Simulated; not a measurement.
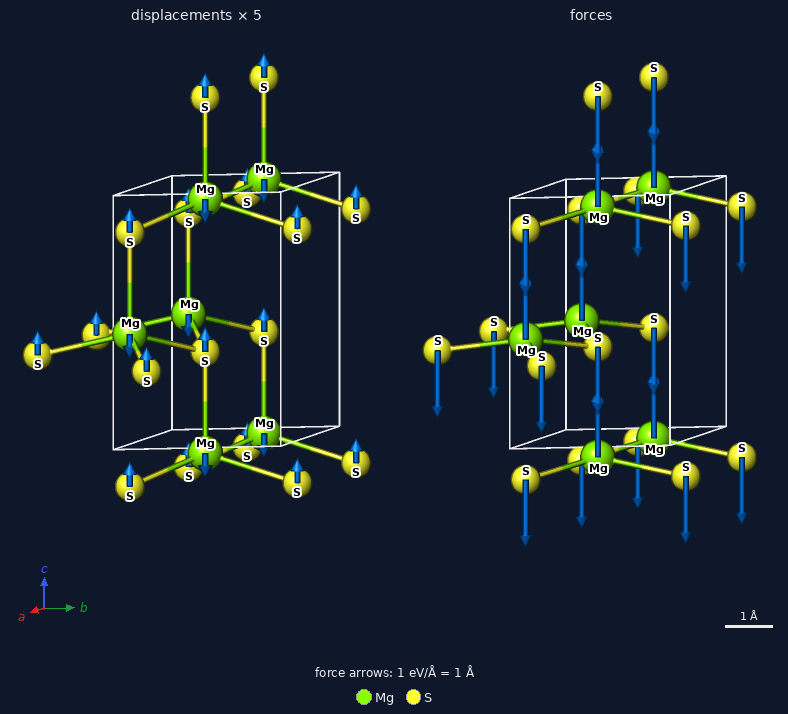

Left: a symmetric starting cell of MgS (made from another compound by putting S in place of O), with blue arrows for the displacements applied to it (without the part that the change of the cell carries along). Right: the displaced structure with the computed forces. Besides, the cell is strained by −1.4 % along c and −4.4 % across it (volume −9.9 %). A ball-and-stick model of the cell of the calculation, repeated 2 × 1 × 1 with one cell outlined, seen slightly off an axis.

The calculation used DFT PBE, scalar-relativistic, plane waves, PAW. (plane-wave cutoff 420 eV; k-point mesh 9 × 9 × 4; occupations gaussian; smearing width 0.02 eV; no spin polarisation)

How do the forces relate to the distortion?

Atoms are displaced by 0.11 Å relative to the cell. No relaxation follows. The starting cell wasn't computed here and needn't be at equilibrium, so the pressure needn't be due to the change alone. Some distances before and after: Mg–S 2.220 → 2.409 Å, Mg–S 2.196 → 2.058 Å. The space group stays P6_3mc (No. 186). The pressure is 63.2 GPa (not all of it need come from the change, since the unchanged cell can be under pressure at this level too). The principal stresses (compression positive) are 24.6 GPa along c and 82.5 GPa across it. The largest forces, 1.5 eV/Å, act on Mg and S. The forces point straight back along the displacements (cosine −1.00).

Cost: the PBE single point behind this (4 atoms in its input) took 5.2 s on one thread (processor not recorded). Command: `dft run input.yaml --threads 1 --pin off --max-ram 1331MiB --backend cpu --events-out ev --progress --plain --runs-dir out`. The program was a development build.
